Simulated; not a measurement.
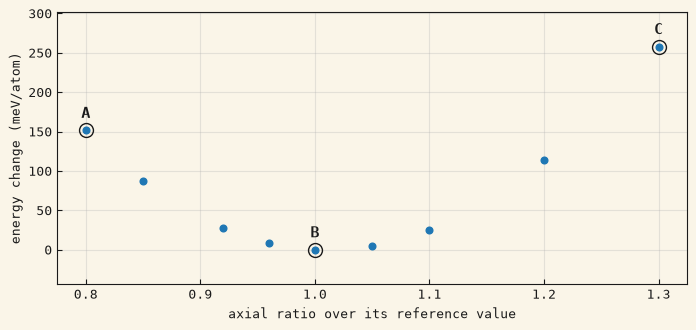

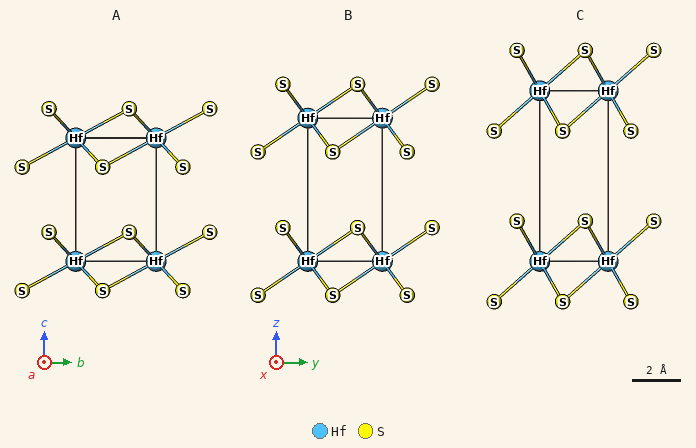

Solid HfS₂ (P-3m1): the ratio of the cell's length along z to its lengths across, counted as 1 for the reference, is changed at fixed volume (a c/a path), with the atoms kept at their fractional coordinates. x, y and z are the Cartesian axes of the input. The lettered frames are marked on the plot. The picture is a ball-and-stick view of the cell of the calculation, seen along the a axis.

Level of theory: DFT PBE+D3(BJ), scalar-relativistic, plane waves, PAW. (plane-wave cutoff 420 eV; k-point mesh 12 × 12 × 6; occupations gaussian; smearing width 0.05 eV; no spin polarisation). Energies (free energies at the smearing named) are counted from the cell as listed in its source, which wasn't relaxed.

> Read off the main features of the energy profile.

Of the computed points the lowest is at the relative ratio 1.00, 0.0 meV/atom. At the ends of the scan the energy is 151.6 meV/atom (0.80) and 258.0 meV/atom (1.30). The distortion keeps the space group P-3m1. At the relative ratio 1.30 the cell of the drawing goes a 3.640 → 3.335 Å, b 3.640 → 3.335 Å, c 6.056 → 7.213 Å. The band gap on the mesh, 1.19 eV in the reference, closes at 1.30.

The computed points:

| axial ratio over its reference value | energy change (meV/atom) |
| --- | --- |
| 0.80 | 151.6 |
| 0.85 | 87.3 |
| 0.92 | 27.5 |
| 0.96 | 8.4 |
| 1.00 | 0.0 |
| 1.05 | 4.2 |
| 1.10 | 24.6 |
| 1.20 | 113.6 |
| 1.30 | 258.0 |

Cost: 9 of the runs behind this (PBE+D3(BJ) single point; inputs of 3 atoms) needed 5.3 to 9.4 s of wall time each (median 6.2 s), on one thread of AMD EPYC 7R43 (Zen 3). Launch command: `dft run input.yaml --threads 1 --pin off --max-ram 2560MiB --backend cpu --events-out ev --progress --plain --runs-dir out`. The hosts were shared with other jobs. The program was a development build.
